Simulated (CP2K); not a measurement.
# InRh (Pm-3m) in CP2K: reference runs

Aim: a first look at InRh with PBE, on the cell as given and on a disturbed one, and energy against volume gives the equilibrium volume and stiffness.

Everything below comes from runs of CP2K 2026.2. Logs are shortened: lines on timing, memory, paths and dates and some standing lists are left out, and cuts for length are marked.

## 1. Starting point

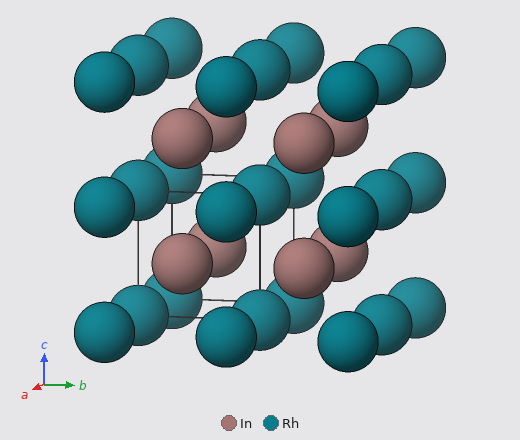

The structure, seen slightly off an axis (indium brown, rhodium blue).

## 2. Single point, PBE

Contents of inrh_scf.inp:

```
&GLOBAL
  PROJECT inrh_scf
  RUN_TYPE ENERGY_FORCE
  PRINT_LEVEL LOW
&END GLOBAL
&FORCE_EVAL
  METHOD QS
  STRESS_TENSOR ANALYTICAL
  &DFT
    BASIS_SET_FILE_NAME BASIS_MOLOPT_UZH
    POTENTIAL_FILE_NAME POTENTIAL_UZH
    &MGRID
      CUTOFF 450
      REL_CUTOFF 60
      NGRIDS 5
    &END MGRID
    &QS
      METHOD GPW
      EPS_DEFAULT 1.0E-10
    &END QS
    &KPOINTS
      SCHEME MONKHORST-PACK 8 8 8
      GAMMA_CENTERED T
      SYMMETRY T
      SYMMETRY_BACKEND SPGLIB
    &END KPOINTS
    &SCF
      SCF_GUESS ATOMIC
      EPS_SCF 1.0E-6
      MAX_SCF 100
      ADDED_MOS 13
      CHOLESKY OFF
      EPS_EIGVAL 1.0E-7
      &DIAGONALIZATION ON
        ALGORITHM STANDARD
      &END DIAGONALIZATION
      &MIXING ON
        METHOD BROYDEN_MIXING
        ALPHA 0.4
        BETA 1.5
        NBUFFER 8
      &END MIXING
      &SMEAR ON
        METHOD FERMI_DIRAC
        ELECTRONIC_TEMPERATURE [K] 580.226
      &END SMEAR
    &END SCF
    &XC
      &XC_FUNCTIONAL PBE
      &END XC_FUNCTIONAL
    &END XC
    &PRINT
      &KPOINTS ON
      &END KPOINTS
      &MULLIKEN ON
      &END MULLIKEN
      &MO ON
        ENERGIES T
        OCCUPATION_NUMBERS T
        &EACH
          QS_SCF 0
        &END EACH
        ADD_LAST NUMERIC
      &END MO
      &LOWDIN ON
      &END LOWDIN
      &HIRSHFELD ON
        SHAPE_FUNCTION DENSITY
      &END HIRSHFELD
    &END PRINT
  &END DFT
  &SUBSYS
    &CELL
      A 3.1960000000 0.0000000000 0.0000000000
      B 0.0000000000 3.1960000000 0.0000000000
      C 0.0000000000 0.0000000000 3.1960000000
      PERIODIC XYZ
    &END CELL
    &COORD
      SCALED
      In  0.5000000000 0.5000000000 0.5000000000
      Rh  0.0000000000 0.0000000000 0.0000000000
    &END COORD
    &KIND In
      BASIS_SET TZVP-MOLOPT-PBE-GTH-q13
      POTENTIAL GTH-PBE-q13
    &END KIND
    &KIND Rh
      BASIS_SET TZVP-MOLOPT-PBE-GTH-q17
      POTENTIAL GTH-PBE-q17
    &END KIND
    &PRINT
      &ATOMIC_COORDINATES ON
      &END ATOMIC_COORDINATES
      &CELL ON
      &END CELL
      &SYMMETRY ON
      &END SYMMETRY
    &END PRINT
  &END SUBSYS
  &PRINT
    &FORCES ON
    &END FORCES
    &STRESS_TENSOR ON
    &END STRESS_TENSOR
  &END PRINT
&END FORCE_EVAL
```

Potentials or basis: POTENTIAL_UZH In GTH-PBE-q13, Rh GTH-PBE-q17; TZVP-MOLOPT-PBE-GTH basis.

Command:

```sh
OMP_NUM_THREADS=1 cp2k.psmp -i inrh_scf.inp -o inrh_scf.out
```

inrh_scf.out:

```text

 CP2K| version string:                                       CP2K version 2026.2
 CP2K| Input file name                                              inrh_scf.inp

 GLOBAL| Force Environment number                                              1
 GLOBAL| Basis set file name                                    BASIS_MOLOPT_UZH
 GLOBAL| Potential file name                                       POTENTIAL_UZH
 GLOBAL| MM Potential file name                                     MM_POTENTIAL
 GLOBAL| Coordinate file name                                      __STD_INPUT__
 GLOBAL| Method name                                                        CP2K
 GLOBAL| Project name                                                   inrh_scf
 GLOBAL| Run type                                                   ENERGY_FORCE
 GLOBAL| FFT library                                                       FFTW3
[... 6 lines left out ...]
 GLOBAL| Total number of message passing processes                             1
 GLOBAL| Number of threads for this process                                    1
 GLOBAL| CPU model name                          Intel(R) Xeon(R) Platinum 8488C

 CELL| Volume [angstrom^3]:                                            32.645274
 CELL| Vector a [angstrom]:       3.196     0.000     0.000   |a| =     3.196000
 CELL| Vector b [angstrom]:       0.000     3.196     0.000   |b| =     3.196000
 CELL| Vector c [angstrom]:       0.000     0.000     3.196   |c| =     3.196000
 CELL| Angle (b,c), alpha [degree]:                                    90.000000
 CELL| Angle (a,c), beta  [degree]:                                    90.000000
 CELL| Angle (a,b), gamma [degree]:                                    90.000000
 CELL| Numerically orthorhombic:                                             YES
 CELL| Periodicity                                                           XYZ

 CELL_REF| Volume [angstrom^3]:                                        32.645274
 CELL_REF| Vector a [angstrom     3.196     0.000     0.000   |a| =     3.196000
 CELL_REF| Vector b [angstrom     0.000     3.196     0.000   |b| =     3.196000
 CELL_REF| Vector c [angstrom     0.000     0.000     3.196   |c| =     3.196000
 CELL_REF| Angle (b,c), alpha [degree]:                                90.000000
 CELL_REF| Angle (a,c), beta  [degree]:                                90.000000
 CELL_REF| Angle (a,b), gamma [degree]:                                90.000000
 CELL_REF| Numerically orthorhombic:                                         YES
 CELL_REF| Periodicity                                                       XYZ

[... 9 lines left out ...]

  Total number of            - Atomic kinds:                                   2
                             - Atoms:                                          2
                             - Shell sets:                                     2
                             - Shells:                                        21
                             - Primitive Cartesian functions:                 13
                             - Cartesian basis functions:                     81
                             - Spherical basis functions:                     69

  Maximum angular momentum of- Orbital basis functions:                        3
[... 116 lines left out ...]

  Electronic density on regular grids:        -29.9999999997        0.0000000003
  Core density on regular grids:               29.9999999981       -0.0000000019
  Total charge density on r-space grids:       -0.0000000017
  Total charge density g-space grids:          -0.0000000017

  Overlap energy of the core charge distribution:               0.00000000000244
  Self energy of the core charge distribution:               -287.31193391363507
  Core Hamiltonian energy:                                     75.12268838171012
  Hartree energy:                                              65.16127362018015
  Exchange-correlation energy:                                -18.86359837063963
  Electronic entropic energy:                                  -0.00038855952536
  Fermi energy:                                                 0.50178766986271

  Total energy:                                              -165.89195884189562
  Total energy (extrapolated to T->0):                       -165.89176456213292

 MO| EIGENVALUES AND OCCUPATION NUMBERS FOR K POINT 1
 MO|
 MO|  Index      Eigenvalue [a.u.]        Eigenvalue [eV]             Occupation
 MO|      1              -2.371004             -64.518303               2.000000
 MO|      2              -1.196678             -32.563257               2.000000
 MO|      3              -1.196673             -32.563139               2.000000
 MO|      4              -1.196673             -32.563139               2.000000
 MO|      5              -0.050481              -1.373668               2.000000
 MO|      6              -0.048932              -1.331506               2.000000
[... 462 lines left out ...]
 MO|     27               1.371762              37.327546               0.000000
 MO|     28               1.396978              38.013695               0.000000
 MO| Sum:                                                              31.988772
 MO| E(Fermi):            0.501788 a.u.         13.654337 eV

 [... the levels of further k-points ...]

 !-----------------------------------------------------------------------------!
                     Mulliken Population Analysis

 #  Atom  Element  Kind  Atomic population                           Net charge
       1     In       1         12.964957                              0.035043
       2     Rh       2         17.035043                             -0.035043
 # Total charge                             30.000000                  0.000000

 !-----------------------------------------------------------------------------!

 !-----------------------------------------------------------------------------!
                           Hirshfeld Charges

  #Atom  Element  Kind  Ref Charge     Population                    Net charge
      1       In     1      13.000         12.903                         0.097
      2       Rh     2      17.000         17.097                        -0.097

  Total Charge                                                           -0.000
 !-----------------------------------------------------------------------------!

 LOWDIN POPULATION ANALYSIS

 #  Atom  Element  Kind  Atomic population                           Net charge
       1     In       1         12.965841                              0.034159
       2     Rh       2         17.034159                             -0.034159
 # Total charge                             30.000000                  0.000000

 ENERGY| Total FORCE_EVAL ( QS ) energy [hartree]           -165.891960038167753

 FORCES| Atomic forces [hartree/bohr]
 FORCES|   Atom     x               y               z               |f|
 FORCES|      1  4.09604341E-13  4.71913968E-13  3.54746604E-13   7.18556652E-13
 FORCES|      2  6.17545054E-10  6.17496173E-10  6.17602430E-10   1.06962432E-09
 FORCES| Sum     6.17954658E-10  6.17968087E-10  6.17957177E-10
 FORCES| Total atomic force                                       1.07033807E-09

 STRESS| Analytical stress tensor [bar]
 STRESS|                        x                   y                   z
 STRESS|      x        8.53766752070E+04   3.89089815598E-04   3.84826900306E-04
 STRESS|      y        3.89089815598E-04   8.53766748277E+04   3.93198926776E-04
 STRESS|      z        3.84826900306E-04   3.93198926776E-04   8.53766941652E+04
 STRESS| 1/3 Trace                                             8.53766813999E+04
 STRESS| Determinant                                           6.22325804454E+14

 STRESS| Eigenvectors and eigenvalues of the analytical stress tensor [bar]
 STRESS|                        1                   2                   3
 STRESS| Eigenvalues   8.53766745836E+04   8.53766754349E+04   8.53766941813E+04
 STRESS|      x          -0.530189917883      0.847626220004      0.020698843842
 STRESS|      y           0.847853224814      0.529825816927      0.020724692745
 STRESS|      z          -0.006600011125     -0.028537604646      0.999570930437
```

Wall time 89 s (1 thread of Intel Xeon Platinum 8488C (Sapphire Rapids), shared host); peak memory 0.47 GiB.

Results:

| Quantity | Value |
| --- | --- |
| Free energy | -4514.1498 eV |
| Pressure | 8.5 GPa |
| Band gap on the k mesh | none (metal or under the smearing width) |
| Mulliken charges | In +0.04; Rh -0.04 e |
| Hirshfeld charges | In +0.10; Rh -0.10 e |

Caveat: Mulliken charges move with the basis; the basis of atomic orbitals isn't converged, which shifts pressures, moduli and gaps.

## 3. Single point, PBE, 16.32 Å³/atom

Contents of inrh_eos.inp:

```
&GLOBAL
  PROJECT inrh_eos
  RUN_TYPE ENERGY_FORCE
  PRINT_LEVEL LOW
&END GLOBAL
&FORCE_EVAL
  METHOD QS
  STRESS_TENSOR ANALYTICAL
  &DFT
    BASIS_SET_FILE_NAME BASIS_MOLOPT_UZH
    POTENTIAL_FILE_NAME POTENTIAL_UZH
    &MGRID
      CUTOFF 450
      REL_CUTOFF 60
      NGRIDS 4
    &END MGRID
    &QS
      METHOD GPW
      EPS_DEFAULT 1.0E-10
    &END QS
    &KPOINTS
      SCHEME MONKHORST-PACK 8 8 8
      GAMMA_CENTERED T
      SYMMETRY T
      SYMMETRY_BACKEND SPGLIB
    &END KPOINTS
    &SCF
      SCF_GUESS ATOMIC
      EPS_SCF 1.0E-6
      MAX_SCF 100
      ADDED_MOS 13
      CHOLESKY OFF
      EPS_EIGVAL 1.0E-7
      &DIAGONALIZATION ON
        ALGORITHM STANDARD
      &END DIAGONALIZATION
      &MIXING ON
        METHOD BROYDEN_MIXING
        ALPHA 0.4
        BETA 1.5
        NBUFFER 8
      &END MIXING
      &SMEAR ON
        METHOD FERMI_DIRAC
        ELECTRONIC_TEMPERATURE [K] 580.226
      &END SMEAR
    &END SCF
    &XC
      &XC_FUNCTIONAL
        &GGA_X_PBE
        &END GGA_X_PBE
        &GGA_C_PBE
        &END GGA_C_PBE
      &END XC_FUNCTIONAL
    &END XC
    &PRINT
      &KPOINTS ON
      &END KPOINTS
      &MULLIKEN ON
      &END MULLIKEN
      &MO ON
        ENERGIES T
        OCCUPATION_NUMBERS T
        &EACH
          QS_SCF 0
        &END EACH
        ADD_LAST NUMERIC
      &END MO
    &END PRINT
  &END DFT
  &SUBSYS
    &CELL
      A 3.1960000000 0.0000000000 0.0000000000
      B 0.0000000000 3.1960000000 0.0000000000
      C 0.0000000000 0.0000000000 3.1960000000
      PERIODIC XYZ
    &END CELL
    &COORD
      SCALED
      In  0.5000000000 0.5000000000 0.5000000000
      Rh  0.0000000000 0.0000000000 0.0000000000
    &END COORD
    &KIND In
      BASIS_SET TZVP-MOLOPT-PBE-GTH-q13
      POTENTIAL GTH-PBE-q13
    &END KIND
    &KIND Rh
      BASIS_SET TZVP-MOLOPT-PBE-GTH-q17
      POTENTIAL GTH-PBE-q17
    &END KIND
    &PRINT
      &ATOMIC_COORDINATES ON
      &END ATOMIC_COORDINATES
      &CELL ON
      &END CELL
      &SYMMETRY ON
      &END SYMMETRY
    &END PRINT
  &END SUBSYS
  &PRINT
    &FORCES ON
    &END FORCES
    &STRESS_TENSOR ON
    &END STRESS_TENSOR
  &END PRINT
&END FORCE_EVAL
```

Potentials or basis: POTENTIAL_UZH In GTH-PBE-q13, Rh GTH-PBE-q17; TZVP-MOLOPT-PBE-GTH basis.

Command:

```sh
OMP_NUM_THREADS=1 cp2k.psmp -i inrh_eos.inp -o inrh_eos.out
```

Wall time 92 s (1 thread of Intel Xeon Platinum 8488C (Sapphire Rapids), shared host); peak memory 0.47 GiB.

The run converged. Its results:

| Property | Result |
| --- | --- |
| Free energy | -4514.1496 eV |
| Pressure | 8.5 GPa |
| Band gap on the k mesh | none (metal or under the smearing width) |
| Mulliken charges | In +0.04; Rh -0.04 e |

Caveat: Mulliken charges move with the basis; the basis of atomic orbitals isn't converged, which shifts pressures, moduli and gaps.

## 4. Single point, PBE, 16.00 Å³/atom (volume scaled by 0.98)

inrh_eos.inp: that of step 3 with these lines changed.

```diff
@@ -11,2 +11,3 @@
     POTENTIAL_FILE_NAME POTENTIAL_UZH
+    WFN_RESTART_FILE_NAME previous-RESTART.kp
     &MGRID
@@ -27,3 +28,3 @@
     &SCF
-      SCF_GUESS ATOMIC
+      SCF_GUESS RESTART
       EPS_SCF 1.0E-6
@@ -72,5 +73,5 @@
     &CELL
-      A 3.1960000000 0.0000000000 0.0000000000
-      B 0.0000000000 3.1960000000 0.0000000000
-      C 0.0000000000 0.0000000000 3.1960000000
+      A 3.1745496893 0.0000000000 0.0000000000
+      B 0.0000000000 3.1745496893 0.0000000000
+      C 0.0000000000 0.0000000000 3.1745496893
       PERIODIC XYZ
```

Command:

```sh
OMP_NUM_THREADS=1 cp2k.psmp -i inrh_eos.inp -o inrh_eos.out
```

It took 1.9 min on 1 thread of Intel Xeon Platinum 8488C (Sapphire Rapids), shared host; peak memory 0.48 GiB.

Results (log left out):

| Property | Result |
| --- | --- |
| Free energy | -4514.1066 eV |
| Pressure | 12.6 GPa |
| Band gap on the k mesh | none (metal or under the smearing width) |
| Mulliken charges | In +0.04; Rh -0.04 e |

Caveat: Mulliken charges move with the basis; the basis of atomic orbitals isn't converged, which shifts pressures, moduli and gaps.

## 5. Single point, PBE, 16.65 Å³/atom (volume scaled by 1.02)

inrh_eos.inp: that of step 4 with these lines changed.

```diff
@@ -73,5 +73,5 @@
     &CELL
-      A 3.1745496893 0.0000000000 0.0000000000
-      B 0.0000000000 3.1745496893 0.0000000000
-      C 0.0000000000 0.0000000000 3.1745496893
+      A 3.2171661798 0.0000000000 0.0000000000
+      B 0.0000000000 3.2171661798 0.0000000000
+      C 0.0000000000 0.0000000000 3.2171661798
       PERIODIC XYZ
```

Command:

```sh
OMP_NUM_THREADS=1 cp2k.psmp -i inrh_eos.inp -o inrh_eos.out
```

It took 1.8 min on 1 thread of Intel Xeon Platinum 8488C (Sapphire Rapids), shared host; peak memory 0.47 GiB.

The run converged. Its results:

```yaml
Free_energy: -4514.1768 eV
Pressure: 4.9 GPa
Band_gap_on_the_k_mesh: none (metal or under the smearing width)
Mulliken_charges: In +0.03; Rh -0.03 e
```

Caveat: Mulliken charges move with the basis; the basis of atomic orbitals isn't converged, which shifts pressures, moduli and gaps.

## 6. Single point, PBE, 15.67 Å³/atom (volume scaled by 0.96)

inrh_eos.inp: that of step 5 with these lines changed.

```diff
@@ -73,5 +73,5 @@
     &CELL
-      A 3.2171661798 0.0000000000 0.0000000000
-      B 0.0000000000 3.2171661798 0.0000000000
-      C 0.0000000000 0.0000000000 3.2171661798
+      A 3.1528055158 0.0000000000 0.0000000000
+      B 0.0000000000 3.1528055158 0.0000000000
+      C 0.0000000000 0.0000000000 3.1528055158
       PERIODIC XYZ
```

Potentials or basis: POTENTIAL_UZH In GTH-PBE-q13, Rh GTH-PBE-q17; TZVP-MOLOPT-PBE-GTH basis.

Command:

```sh
OMP_NUM_THREADS=1 cp2k.psmp -i inrh_eos.inp -o inrh_eos.out
```

Wall time 1.9 min (1 thread of Intel Xeon Platinum 8488C (Sapphire Rapids), shared host); peak memory 0.48 GiB.

The run converged. Its results:

```yaml
Free_energy: -4514.0460 eV
Pressure: 17.2 GPa
Band_gap_on_the_k_mesh: none (metal or under the smearing width)
Mulliken_charges: In +0.04; Rh -0.04 e
```

Caveat: Mulliken charges move with the basis; the basis of atomic orbitals isn't converged, which shifts pressures, moduli and gaps.

## 7. Single point, PBE, 16.98 Å³/atom (volume scaled by 1.04)

inrh_eos.inp: that of step 6 with these lines changed.

```diff
@@ -73,5 +73,5 @@
     &CELL
-      A 3.1528055158 0.0000000000 0.0000000000
-      B 0.0000000000 3.1528055158 0.0000000000
-      C 0.0000000000 0.0000000000 3.1528055158
+      A 3.2380574546 0.0000000000 0.0000000000
+      B 0.0000000000 3.2380574546 0.0000000000
+      C 0.0000000000 0.0000000000 3.2380574546
       PERIODIC XYZ
```

Command:

```sh
OMP_NUM_THREADS=1 cp2k.psmp -i inrh_eos.inp -o inrh_eos.out
```

Run time: 76 s. Hardware: 1 thread of Intel Xeon Platinum 8488C (Sapphire Rapids), shared host; peak memory 0.47 GiB.

Results (log left out):

```yaml
Free_energy: -4514.1901 eV
Pressure: 1.7 GPa
Band_gap_on_the_k_mesh: none (metal or under the smearing width)
Mulliken_charges: In +0.03; Rh -0.03 e
```

Caveat: Mulliken charges move with the basis; the basis of atomic orbitals isn't converged, which shifts pressures, moduli and gaps.

## 8. Single point, PBE, 15.34 Å³/atom (volume scaled by 0.94)

inrh_eos.inp: that of step 7 with these lines changed.

```diff
@@ -73,5 +73,5 @@
     &CELL
-      A 3.2380574546 0.0000000000 0.0000000000
-      B 0.0000000000 3.2380574546 0.0000000000
-      C 0.0000000000 0.0000000000 3.2380574546
+      A 3.1307572035 0.0000000000 0.0000000000
+      B 0.0000000000 3.1307572035 0.0000000000
+      C 0.0000000000 0.0000000000 3.1307572035
       PERIODIC XYZ
```

Command:

```sh
OMP_NUM_THREADS=1 cp2k.psmp -i inrh_eos.inp -o inrh_eos.out
```

Wall time 94 s (1 thread of Intel Xeon Platinum 8488C (Sapphire Rapids), shared host); peak memory 0.48 GiB.

Results (log left out):

| Property | Result |
| --- | --- |
| Free energy | -4513.9658 eV |
| Pressure | 22.4 GPa |
| Band gap on the k mesh | none (metal or under the smearing width) |
| Mulliken charges | In +0.05; Rh -0.05 e |

Caveat: Mulliken charges move with the basis; the basis of atomic orbitals isn't converged, which shifts pressures, moduli and gaps.

## 9. Single point, PBE, 17.30 Å³/atom (volume scaled by 1.06)

inrh_eos.inp: that of step 8 with these lines changed.

```diff
@@ -73,5 +73,5 @@
     &CELL
-      A 3.1307572035 0.0000000000 0.0000000000
-      B 0.0000000000 3.1307572035 0.0000000000
-      C 0.0000000000 0.0000000000 3.1307572035
+      A 3.2586825805 0.0000000000 0.0000000000
+      B 0.0000000000 3.2586825805 0.0000000000
+      C 0.0000000000 0.0000000000 3.2586825805
       PERIODIC XYZ
```

Potentials or basis: POTENTIAL_UZH In GTH-PBE-q13, Rh GTH-PBE-q17; TZVP-MOLOPT-PBE-GTH basis.

Command:

```sh
OMP_NUM_THREADS=1 cp2k.psmp -i inrh_eos.inp -o inrh_eos.out
```

Wall time 87 s (1 thread of Intel Xeon Platinum 8488C (Sapphire Rapids), shared host); peak memory 0.47 GiB.

The run converged. Its results:

```
Free energy            : -4514.1910 eV
Pressure               : -1.2 GPa
Band gap on the k mesh : none (metal or under the smearing width)
Mulliken charges       : In +0.03; Rh -0.03 e
```

Caveat: Mulliken charges move with the basis; the basis of atomic orbitals isn't converged, which shifts pressures, moduli and gaps.

(Continued in part 2 of 2.)
